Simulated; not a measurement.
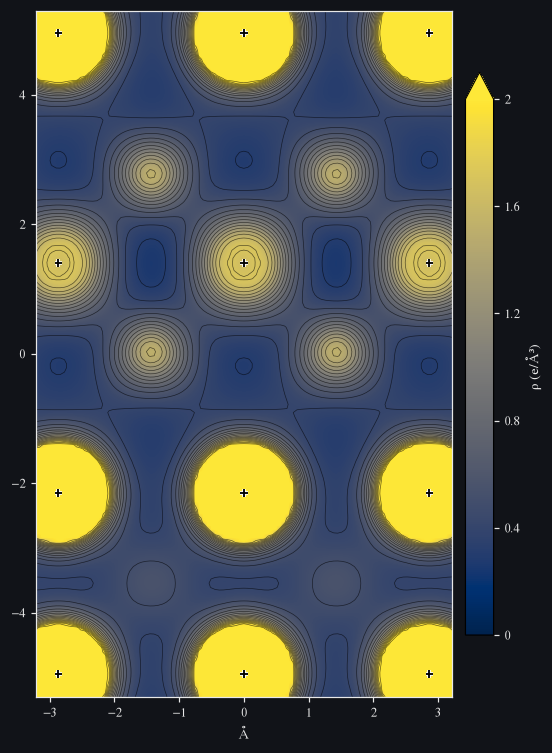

The valence pseudo-density on a plane through atoms (crosses mark nuclei in the plane).

The calculation used DFT PBEsol, scalar-relativistic, plane waves, PAW.

Candidates:
A. CaMoO$_{4}$, a = 5.20 Å, b = 5.20 Å, c = 11.31 Å, α = 90.00°, β = 90.00°, γ = 90.00°. Space group I4₁/a; computed without spin polarisation.
B. Re$_{2}$C, a = 2.87 Å, b = 2.87 Å, c = 9.90 Å, α = 90.00°, β = 90.00°, γ = 120.00°. Space group P6₃/mmc; a structure from a database of computed crystals, not necessarily the ambient phase; changed on purpose from its base cell (volume × 1.03, shape and atoms relaxed); computed pressure about −12 GPa in this cell; computed without spin polarisation.
C. AgCl, a = 5.45 Å, b = 5.45 Å, c = 5.45 Å, α = 90.00°, β = 90.00°, γ = 90.00°. Space group Fm-3m.

Q: Which system is this?

A: Candidate B: Re$_{2}$C on the (100) plane of the conventional cell, which holds Re and C. Re–Re (2.80 Å): the density is about 0.39 e/Å³ at the midpoint. Re–Re (2.87 Å): the density is about 0.37 e/Å³ at the midpoint.

Wall-clock times: PBEsol cell relaxation (2 runs, 2 to 12 atoms), 3.5 to 55 s each on 1 to 4 threads of Intel Xeon Platinum 8488C (Sapphire Rapids); PBEsol fixed-volume relaxation (6 atoms), 87 s on 2 threads of Intel Xeon at 2.5 GHz (Skylake/Cascade Lake). This isn't a like-for-like benchmark. The hosts were shared, and the program was a development build.
